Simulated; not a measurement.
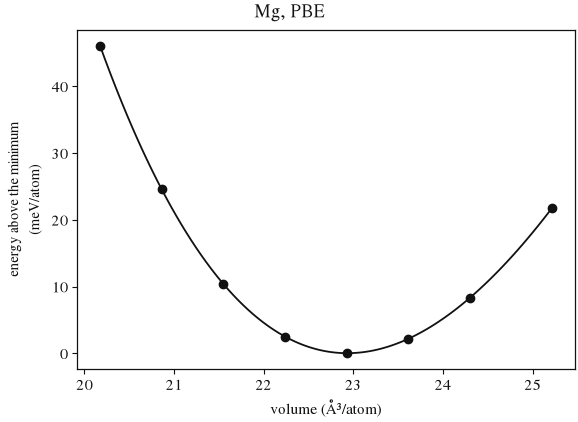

The figure shows the energy above the minimum against volume for Mg, space group P6_3/mmc (No. 194).

The given structure:
```cif
data_structure
_symmetry_space_group_name_H-M 'P 1'
_symmetry_Int_Tables_number 1
_cell_length_a 3.2101
_cell_length_b 3.2101
_cell_length_c 5.1379
_cell_angle_alpha 90.000
_cell_angle_beta 90.000
_cell_angle_gamma 120.000
_cell_volume 45.85
loop_
_atom_site_label
_atom_site_type_symbol
_atom_site_fract_x
_atom_site_fract_y
_atom_site_fract_z
_atom_site_occupancy
Mg1 Mg 0.33333 0.66667 0.25000 1
Mg2 Mg 0.66667 0.33333 0.75000 1
```

How it was computed, with an electronic-structure code: third-order Birch-Murnaghan fit to density functional energies at scaled volumes of the given relaxed cell, shape and atoms relaxed at each volume (as far as symmetry leaves them free); energies count from the fitted minimum; plane waves with PAW datasets, Γ-centred k mesh. Level: PBE, no spin polarisation.

```json
{"setting": "wave cutoff", "value": "420 eV"}
{"setting": "k mesh", "value": "15×15×8"}
{"setting": "occupations", "value": "Gaussian"}
{"setting": "smearing width", "value": "0.1 eV"}
```

From this curve and the settings, what does the calculation give for the pressure at the same points?

The pressure falls from 5.97 GPa at volume 20.174 Å³/atom to −2.81 GPa at 25.218 Å³/atom, and changes sign near 22.94 Å³/atom.

```json
{"volume (Å³/atom)": "20.174", "pressure (GPa)": "5.97"}
{"volume (Å³/atom)": "20.862", "pressure (GPa)": "4.13"}
{"volume (Å³/atom)": "21.550", "pressure (GPa)": "2.55"}
{"volume (Å³/atom)": "22.238", "pressure (GPa)": "1.19"}
{"volume (Å³/atom)": "22.925", "pressure (GPa)": "0.02"}
{"volume (Å³/atom)": "23.613", "pressure (GPa)": "-0.98"}
{"volume (Å³/atom)": "24.301", "pressure (GPa)": "-1.84"}
{"volume (Å³/atom)": "25.218", "pressure (GPa)": "-2.81"}
```

Wall-clock times with 2 atoms in the input, where recorded: PBE fixed-volume relaxation (7 runs), 7.6 to 8.5 s each; PBE cell relaxation, 15 s. They ran on one thread of Arm Neoverse V1. Launch command: `dft run input.yaml --threads 1 --pin off --max-ram 2560MiB --backend cpu --events-out ev --progress --plain --runs-dir out`. The times give a sense of scale, and aren't a controlled comparison. The hosts were shared, and the program was a development build.
